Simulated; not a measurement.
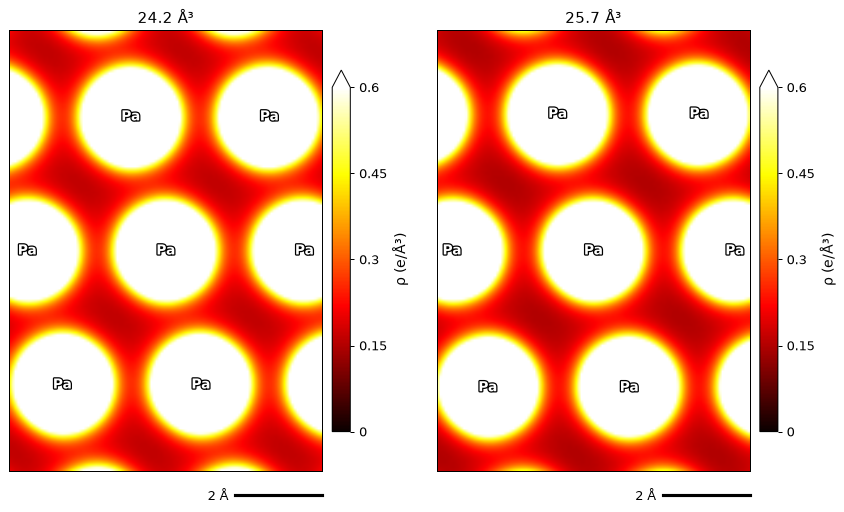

Pa. The valence pseudo-density of cells scaled evenly to different volumes (given per atom above each panel), on the (010) plane of each (indices in the axes of the cell below), at one length scale and on one colour scale.

Computed without spin polarisation.

Method: DFT, PBE, PAW with the program's default frozen-core files, scalar-relativistic.

The largest cell:

```
Pa
1.0
    -1.98305    1.98305    1.63274
     1.98305   -1.98305    1.63274
     1.98305    1.98305   -1.63274
Pa
1
Direct
  0.00000 0.00000 0.00000
```

| volume (Å³/atom) | Pa–Pa contact in the plane (Å) | ρ at its midpoint (e/Å³) | pressure (GPa) | 
| --- | --- | --- | --- |
| 24.17 | 3.180 | 0.259 | 2.4 | 
| 25.18 | 3.224 | ? | ? | 
| 25.68 | 3.245 | 0.233 | −3.1 | 

Question: What values belong in the row with question marks?

Answer: Over the known rows ln ρ falls by 1.63 per Å of Pa–Pa distance (the line through the two), which gives 0.241 e/Å³ at 3.224 Å; the calculation gives 0.241 e/Å³. For the pressure, a straight line in volume between the neighbouring rows gives −1.3 GPa; the calculation gives −1.4.

Run times: 3 timed runs behind this took 6.1 to 11 s of wall time each, on one thread of Intel Xeon Platinum 8488C (Sapphire Rapids). Launch command: `dft run input.yaml --threads 1 --pin off --max-ram 2048MiB --backend cpu --events-out ev --progress --plain --runs-dir out`. The hosts were shared, and the program was a development build.
